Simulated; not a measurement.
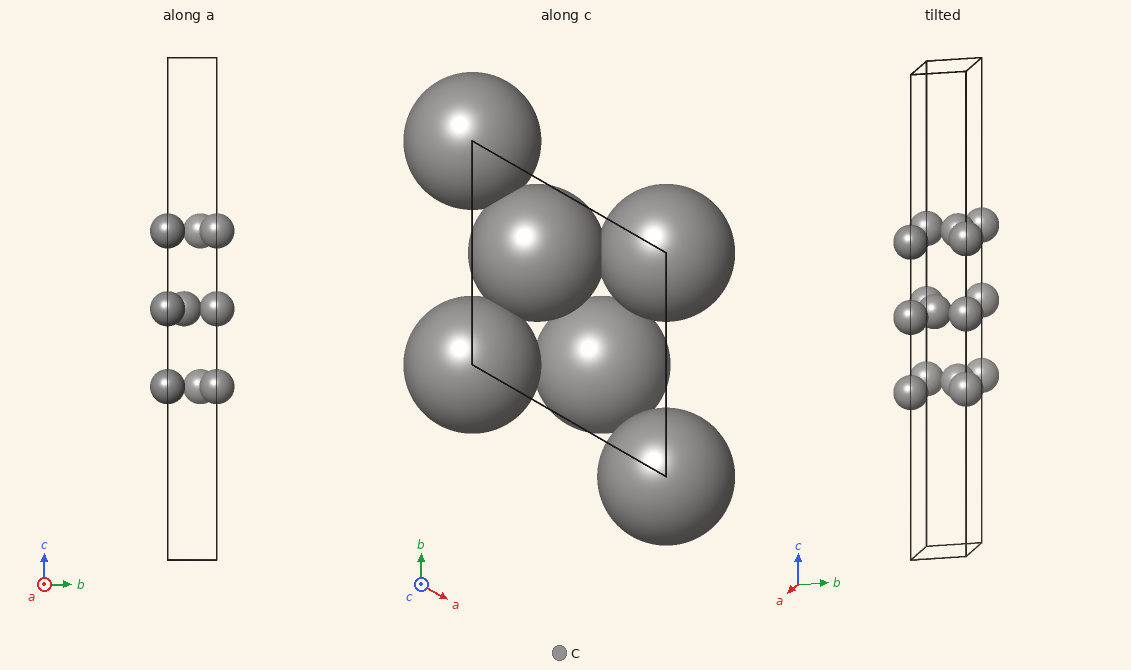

Structure drawing (space-filling), viewed along the a axis, along the c axis and slightly off an axis. The outline marks the simulation cell. Cell: a = 2.465 Å, b = 2.465 Å, c = 21.738 Å, α = 90.00°, β = 90.00°, γ = 120.00°.

The element is carbon. The cell holds six atoms. The coordination shell of C holds three C in a trigonal planar arrangement at about 1.4 Å.

Its origin is a structure based on an entry of the Crystallography Open Database, from which, or from its relaxed cell, a slab was cut. Earlier steps of the study may have refined or changed the cell and positions. It was the input of a calculation with the program.

Time and hardware: the PBE+D3(BJ) single point behind this took 34 s on one thread of Intel Xeon at 2.5 GHz (Skylake/Cascade Lake). Shared host; development build.
